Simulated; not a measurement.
Start from this file.

```
Cd Te
1.0
     4.37381    0.00000    0.00000
    -2.18690    3.78783    0.00000
     0.00000    0.00000   10.28194
Cd Te
3 3
Direct
  0.00000 0.38538 0.66667
  0.61462 0.61462 0.00000
  0.38538 0.00000 0.33333
  0.00000 0.43154 0.16667
  0.56846 0.56846 0.50000
  0.43154 0.00000 0.83333
```

**Describe what this structure looks like.**

The formula is CdTe. Symmetry: P3_121 (No. 152), primitive hexagonal lattice. In the cell are 3 Cd, 3 Te, which makes 3 formula units. Numbers of contacts at bonding distance: Cd 4 and Te 4.

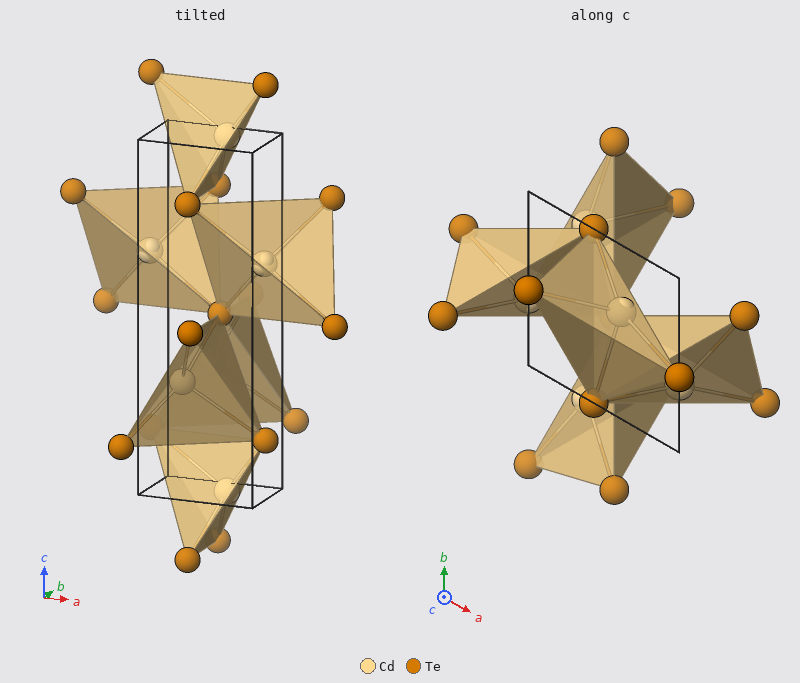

Polyhedral representation of a periodic structure, projected slightly off an axis and along the c axis. The wireframe shows the conventional unit cell. Some atoms of the next cells are drawn as well.

It derives from a structure listed in the Materials Project. It was relaxed at fixed volume with the program, DFT PBE, scalar-relativistic, plane waves, PAW.

At this level of theory the cell isn't at rest (compressed, at 4 GPa), so its distances can differ from those at equilibrium, the more so the softer the solid.

Run time: the PBE fixed-volume relaxation behind this (6 atoms in its input) took 1.7 min of wall time on one thread of AMD EPYC 9R45 (Zen 5), with a peak memory of 0.81 GiB. Command: `dft run input.yaml --threads 1 --pin off --max-ram 2560MiB --backend cpu --events-out ev --progress --plain --runs-dir out`. The host was shared, and the program was a development build.
